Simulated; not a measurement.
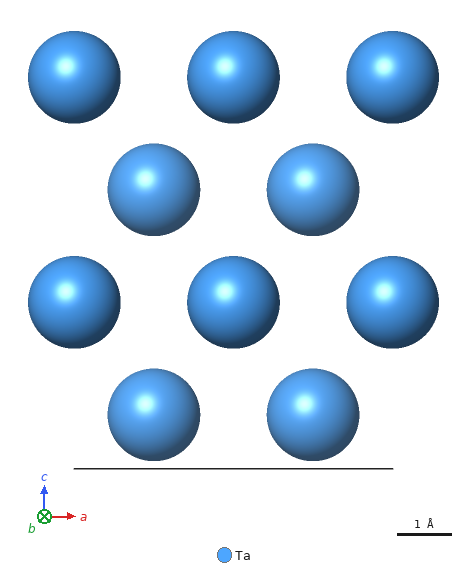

This is the input geometry for a constrained relaxation of a slab of composition Ta (cut from the Fm-3m phase). A spheres-only model of the 2 × 2 repeat of the cell, outlined in the plane, without the vacuum, seen along the b axis.

Case: clean slab, lower half held. The slab is the (1 0 0) face of Ta. 2 atoms are held fixed.

Theory: DFT PBEsol, scalar-relativistic, plane waves, PAW.

The input:
```yaml
crystal:
  lattice:
    - [2.9525883348, 0.0, 0.0]
    - [0.0, 2.9525883348, 0.0]
    - [0.0, 0.0, 23.2633857008]
  atoms:
    - { symbol: Ta, position: [0.5, 0.5, 0.3653810374] }
    - { symbol: Ta, position: [0.0, 0.0, 0.4551270125] }
    - { symbol: Ta, position: [0.5, 0.5, 0.5448729875] }
    - { symbol: Ta, position: [0.0, 0.0, 0.6346189626] }
basis:
  ecutwfc: 420
kpoints:
  mp_grid: { grid: [10, 10, 1] }
hamiltonian:
  xc: pbesol
scf:
  occupations: { method: gaussian, width: 0.1 }
output:
  forces: true
  eigenvalues: true
  write_density: true
  write_potential: true
  elf: true
  volumetric_format: npy
relax:
  adjacent_minimum: "off"
  f_tol: 0.03
  max_steps: 70
  constraints: [{ sites: [0, 1] }]
efield:
  axis: 3
  dipole_correction: true
  ramp_width: 0.04
```

Launched with:
```bash
dft run input.yaml --threads 2 --pin off --max-ram 5120MiB --backend cpu --events-out ev --progress --plain --runs-dir out
```

### Where does the constrained relaxation end?

After 2 accepted moves (4 points after the start) the energy has fallen by 57.7 meV per cell of the calculation. The largest force component left free by the constraints goes from 1.1 to 0.022 eV/Å. The line search rejected the trial step at point 1 of the run, counted from 0. 1 step only repeated the SCF at the same geometry. The largest move is that of Ta3, 0.12 Å along the normal (+c). The cell stays as it was. Near-neighbour distances that change, for instance: Ta2–Ta3 2.953 → 3.040 Å, Ta3–Ta4 2.953 → 2.894 Å. Cost: 16 s on 2 threads of Intel(R) Xeon(R) 6975P-C (Granite Rapids), with other jobs on the host, peak memory 0.52 GiB.

After the run, drawn alike:

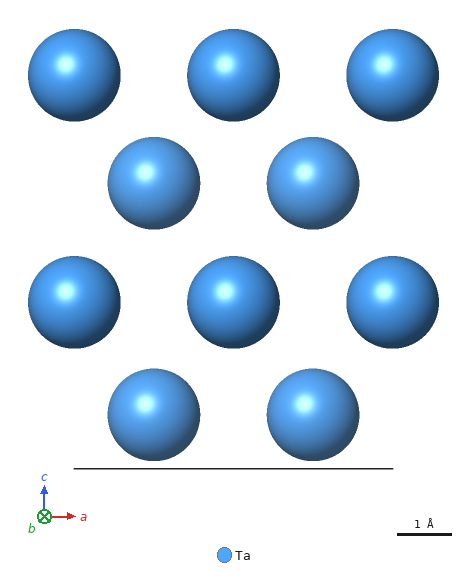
